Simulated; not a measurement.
# C: geometry relaxation (part 2 of 2)

C (R-3m, 2 atoms in the cell); DFT PBE+D3(BJ), scalar-relativistic, plane waves, PAW, no spin polarisation; cutoff 420 eV, 12×12×12 k-mesh, Gaussian smearing of 0.02 eV. The structure derives from an entry of the Crystallography Open Database.

Geometry of the input (Å; fractional positions):
```
1.2324  0.7116  3.3369
-1.2324  0.7116  3.3369
0.0000  -1.4231  3.3369
C  0.1666  0.1666  0.1666
C  0.8334  0.8334  0.8334
```

**Log, continued**
```
relax step   4: F+E_penalty+E_count = -502.16932744 eV  Δ(F+E_penalty+E_count) = +7.827e-5 eV  max|allowed force component| = 5.740e-4 eV/Å  Δτ_max = 0.0001 Å  P = +0.004 GPa  Ω = 17.621 Å³  energy of the carried Pulay correction = -8.224e-5 eV  (6 SCF iters, accepted)
iter 1 solved again at ethr=1.57e-7 eV; its pass at ethr=3.10e-3 eV (dr2=1.26e-5 eV) is discarded
SCF iter   1: F=—  HF=-502.169403 eV  |F-HF|=—  |Δ(HF+E_count)|=         —  Δρ=9.17e-6  dr2=2.86e-9  ethr=1.57e-7  ⟨swp⟩=2.6  Hψ=14324  notcnv=0
eigensolver tolerance schedule: the retry pair's looser diagonalisation over-reported the residual by 4391.07 of it (diagonalisation noise at 0.29 of the residual, at the tolerance the schedule requests for it); recorded, not acted on — ethr = c·dr2/N_el stays at c = 1.0e-1
preconditioner: auto → none  [insulator: Δε(μ)=0.662 eV  Ē_g=18.417 eV  σ=0.020 eV  W_gap=1.00  n_scr=2 (ndim 8)  ℏωp=25.0 eV  f_vac=0.000  D(μ)=0.00/eV (n_scr^D=0)  ε∞_Penn≈2.8]
SCF iter   2: F=—  HF=-502.169409 eV  |F-HF|=—  |Δ(HF+E_count)|=   5.96e-6  Δρ=4.36e-6  dr2=4.42e-10  ethr=3.58e-11  ⟨swp⟩=3.1  Hψ=2653  notcnv=0
SCF iter   3: F=—  HF=-502.169409 eV  |F-HF|=—  |Δ(HF+E_count)|=   1.86e-9  Δρ=1.59e-6  dr2=5.44e-11  ethr=5.52e-12  ⟨swp⟩=3.0  Hψ=2230  notcnv=0
iter 4 did not close the SCF: its close was put off for the readings that it lacked (scf_convergence_deferred on its scf_iter line)
SCF iter   4: F=-502.169409 eV  HF=-502.169409 eV  |F-HF|=1.14e-13  |Δ(HF+E_count)|=  3.06e-10  Δρ=4.47e-8  dr2=3.61e-13  ethr=1.00e-12  ⟨swp⟩=2.1  Hψ=2179  notcnv=0
iter 5 did not close the SCF: its close was put off for the readings that it lacked (scf_convergence_deferred on its scf_iter line)
SCF iter   5: F=-502.169409 eV  HF=-502.169409 eV  |F-HF|=1.71e-13  |Δ(HF+E_count)|=  5.68e-14  Δρ=7.78e-9  dr2=1.57e-14  ethr=1.00e-12  ⟨swp⟩=1.0  Hψ=1512  notcnv=0
iter 6 did not close the SCF: its close was put off for the readings that it lacked (scf_convergence_deferred on its scf_iter line)
SCF iter   6: F=-502.169409 eV  HF=-502.169409 eV  |F-HF|=1.71e-13  |Δ(HF+E_count)|=  5.68e-14  Δρ=2.32e-9  dr2=1.27e-15  ethr=1.00e-12  ⟨swp⟩=1.0  Hψ=1512  notcnv=0
iter 7 did not close the SCF: its close was put off for the readings that it lacked (scf_convergence_deferred on its scf_iter line)
SCF iter   7: F=-502.169409 eV  HF=-502.169409 eV  |F-HF|=1.71e-13  |Δ(HF+E_count)|=  2.27e-13  Δρ=2.48e-10  dr2=8.82e-18  ethr=1.00e-12  ⟨swp⟩=1.0  Hψ=1512  notcnv=0
SCF iter   8: F=-502.169409 eV  HF=-502.169409 eV  |F-HF|=5.68e-14  |Δ(HF+E_count)|=  5.68e-14  Δρ=3.33e-11  dr2=1.11e-19  ethr=1.00e-12  ⟨swp⟩=2.1  Hψ=4314  notcnv=0
SCF 5 converged in 8 iterations: F = -502.169409 eV  dr2 = 1.11e-19
relax step   5: F+E_penalty+E_count = -502.16940903 eV  Δ(F+E_penalty+E_count) = -8.159e-5 eV  max|allowed force component| = 5.325e-4 eV/Å  Δτ_max = 0.0000 Å  P = +0.008 GPa  Ω = 17.621 Å³  stress off target by 1.53e-2 GPa  SCF on the basis re-selected at this cell (its energy is not comparable with the rows above)  (8 SCF iters)
```

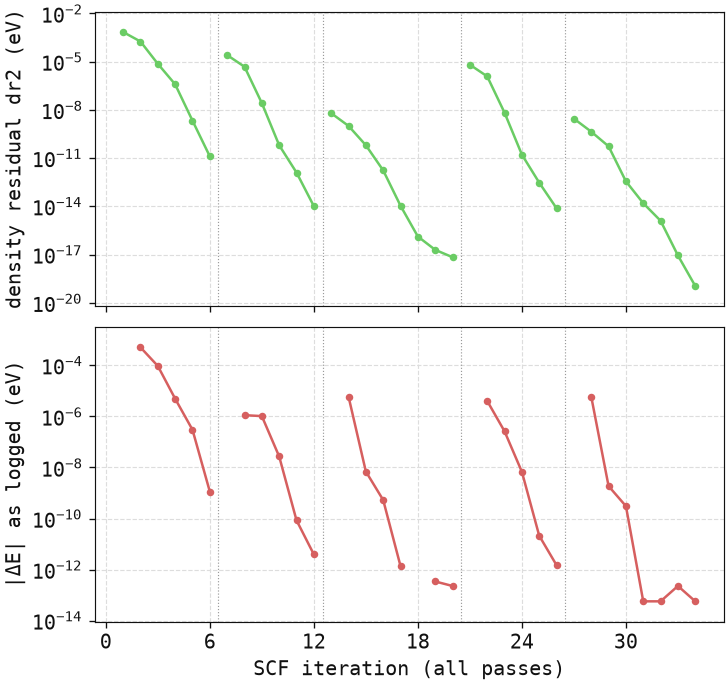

Fig. 1: Convergence of the self-consistent field: density residual dr2 and size of the energy change against the SCF iteration. The dotted lines part the SCF passes of the relaxation: geometry steps, rejected trials and re-solves on a re-selected basis. The 5 passes take 6 to 8 iterations each, 34 in all.

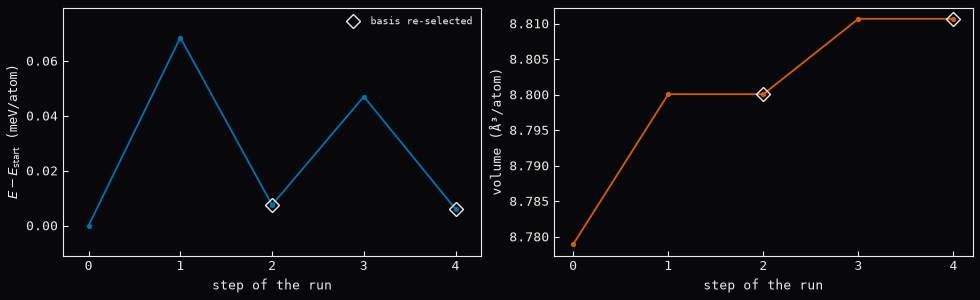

Fig. 2: Progress of the relaxation, step by step (the first geometry is step 0 here and step 1 in the log). Over 2 geometry steps the energy rises by next to nothing (0.0 meV per atom). The largest force component goes from 0.0015 to 0.00053 eV/Å. The pressure goes from 0.10 to 0.01 GPa. No atom moves by more than 0.005 Å relative to the cell. The energy change given includes the shifts at the re-selections in mid-walk, which come without any move. A last SCF at the same geometry on a re-selected plane-wave basis shifts the energy by next to nothing (0.0 meV per atom).

```
basis re-selected at this cell: Δ(F+E_penalty+E_count) = -8.159e-5 eV, ΔP = +0.004 GPa vs the last step (what re-selecting the basis moved, of the pressure what is left beyond the Pulay correction that the steps carried, after the strain that the cell walked since its last selection, with what the two solves' SCF thresholds leave and, on support functions, any second-order correction that the steps lacked; it is no measure of the basis error at this ecutwfc). This SCF's stress stands 1.53e-2 GPa from its target on what of the cell is left free (relax.cell.stress_tol is 5.00e-2 GPa) and its largest allowed force component is 5.32e-4 eV/Å (relax.f_tol is 5.00e-3 eV/Å): within both
SCF converged after 8 iterations
Free energy (F): -502.169409 eV
Harris-Foulkes:  -502.169409 eV  (|F-HF|=5.68e-14)
Internal energy: -502.169409 eV  (E = F + TS)
E sigma→0 (E₀):  -502.169409 eV
Fermi energy:    7.005662 eV
--- Per-component energies (eV) ---
  E_band       = -16.989149
  E_kinetic    = 181.892427
  E_local      = -304.463698  (includes V_loc(G=0)·N_el)
  E_nonlocal   = 54.610628
  E_hartree    = 91.750559
  E_xc         = -96.041356
  E_vxc        = -118.920624  (∫ρ·V_xc dr)
  E_paw        = -198.689678  (= ΣΔE_a)
  E_vpaw       = -13.609014  (= ΣTr[D̂ρ^β])
  E_aug_tail   = 0.000014  (compensation charges beyond the density's cutoff)
  E_ewald      = -230.914861
  E_disp       = -0.313445  (pairwise vdW)
  E_smearing   = -0.000000  (= −TS)
  E_closure    = -0.000000  (closes the sum)
  Σ components = -502.169409   (vs F -502.169409, Δ=0.00e0)
--- Forces (eV/Å), atoms counted from 1 ---
  atom   1  C      0.00000000    -0.00000000    -0.00053248
  atom   2  C      0.00000000     0.00000000     0.00053248
  max |Σ_I F_I| component: 0.00e0 eV/Å
--- Stress (GPa, compression-positive) ---
        0.004563      -0.000000      -0.000000
       -0.000000       0.004563       0.000000
       -0.000000       0.000000       0.015343
  P = ⅓ Tr σ = 0.0082 GPa (0.082 kbar)
--- Band table (eV; the first three rows and the last of 189) ---
  k-point 0: bands = ["-12.6529", "0.4621", "3.9995", "3.9995", "11.3066", "15.3925", "15.3925", "18.3400"]
  k-point 1: bands = ["-12.4852", "0.6320", "3.3482", "3.6627", "11.5446", "15.4750", "16.0858", "17.7660"]
  k-point 2: bands = ["-11.9842", "1.1368", "1.7066", "2.8730", "12.2546", "15.4522", "16.2603", "17.9200"]
  k-point 188: bands = ["-12.3482", "-1.5233", "3.9816", "3.9816", "15.3424", "15.3424", "17.6085", "18.5591"]
--- Relaxed structure (3 steps of the walk, 3 accepted, 2 SCFs on fresh bases) ---
  F+E_penalty+E_count = -502.16940903 eV   max|allowed force component| = 5.325e-4 eV/Å   (the final SCF, on the basis selected at the relaxed cell)
  cell:  # Å, volume = 17.6213 Å³
    - [1.2325247541578173, 0.7115984986126178, 3.3485511676572988]
    - [-1.2325247541578173, 0.7115984986126178, 3.3485511676572988]
    - [9.44694730279518e-35, -1.4231969971750613, 3.348551167667962]
  atoms:
    - { symbol: C, position: [0.16658653218172262, 0.16658653218172262, 0.1665865321817226] }
    - { symbol: C, position: [0.8334134678182773, 0.8334134678182773, 0.8334134678182772] }
```

**Trajectory as extended XYZ (Å, eV, eV/Å), 5 frames, from step=1 to step=5**
```
2
Lattice="1.2324 0.7116 3.3369 -1.2324 0.7116 3.3369 0.0000 -1.4231 3.3369" Properties=species:S:1:pos:R:3:forces:R:3 step=1 energy=-502.16942 pressure_GPa=0.10
C     0.0000    0.0000    1.6676    0.0000   0.0000  -0.0015
C     0.0000    0.0000    8.3430    0.0000   0.0000   0.0015
2
Lattice="1.2325 0.7116 3.3447 -1.2325 0.7116 3.3447 0.0000 -1.4232 3.3447" Properties=species:S:1:pos:R:3:forces:R:3 step=2 energy=-502.16928 pressure_GPa=0.02
C     0.0000    0.0000    1.6715    0.0000   0.0000   0.0009
C     0.0000    0.0000    8.3625    0.0000   0.0000  -0.0009
2
Lattice="1.2325 0.7116 3.3447 -1.2325 0.7116 3.3447 0.0000 -1.4232 3.3447" Properties=species:S:1:pos:R:3:forces:R:3 step=3 energy=-502.16941 pressure_GPa=0.04
C     0.0000    0.0000    1.6715    0.0000   0.0000   0.0009
C     0.0000    0.0000    8.3625    0.0000   0.0000  -0.0009
2
Lattice="1.2325 0.7116 3.3486 -1.2325 0.7116 3.3486 0.0000 -1.4232 3.3486" Properties=species:S:1:pos:R:3:forces:R:3 step=4 energy=-502.16933 pressure_GPa=0.00
C     0.0000    0.0000    1.6735    0.0000   0.0000  -0.0006
C     0.0000    0.0000    8.3722    0.0000   0.0000   0.0006
2
Lattice="1.2325 0.7116 3.3486 -1.2325 0.7116 3.3486 0.0000 -1.4232 3.3486" Properties=species:S:1:pos:R:3:forces:R:3 step=5 energy=-502.16941 pressure_GPa=0.01
C     0.0000    0.0000    1.6735    0.0000   0.0000  -0.0005
C     0.0000    0.0000    8.3722    0.0000   0.0000   0.0005
```

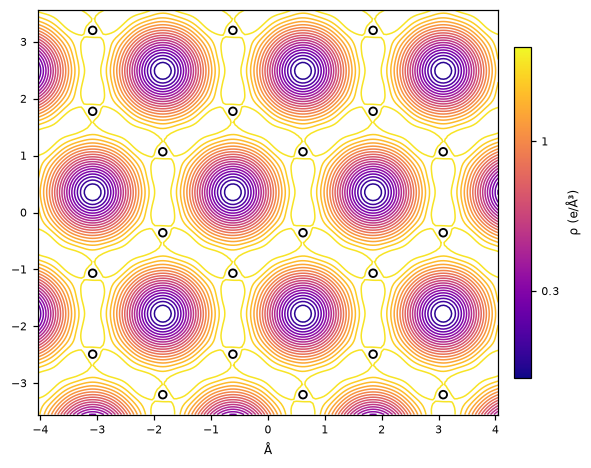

Fig. 3: Valence pseudo-density on the (001) plane of the conventional cell. Circles mark the nuclei in the plane (C). C–C (1.42 Å): ρ is about 2 e/Å³ halfway. Away from the nuclei the density in this plane falls to 0.15 e/Å³ at its lowest. The fields are those of the smooth PAW valence density.

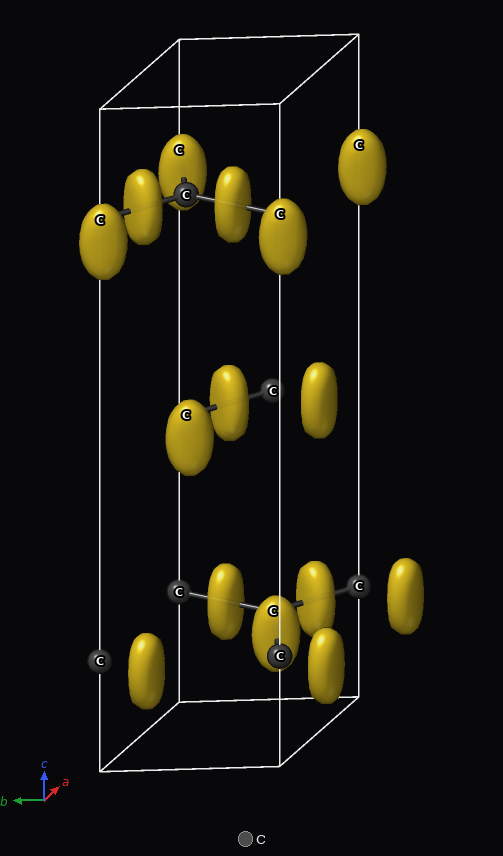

Fig. 4: Isosurface of the electron localisation function at 0.85 (yellow), seen at an oblique angle. Core shells and regions of very low density are left out. Sticks mark near contacts. The outline is the cell set on symmetry axes.

Time and hardware: a run of the PBE+D3(BJ) cell relaxation behind this (2 atoms in its input) took 23 s (wall time) on one thread of Intel Xeon Platinum 8375C (Ice Lake). The command was `dft run input.yaml --threads 1 --pin off --max-ram 2560MiB --backend cpu --events-out ev --progress --plain --runs-dir out`. The host was shared, and the program was a development build.
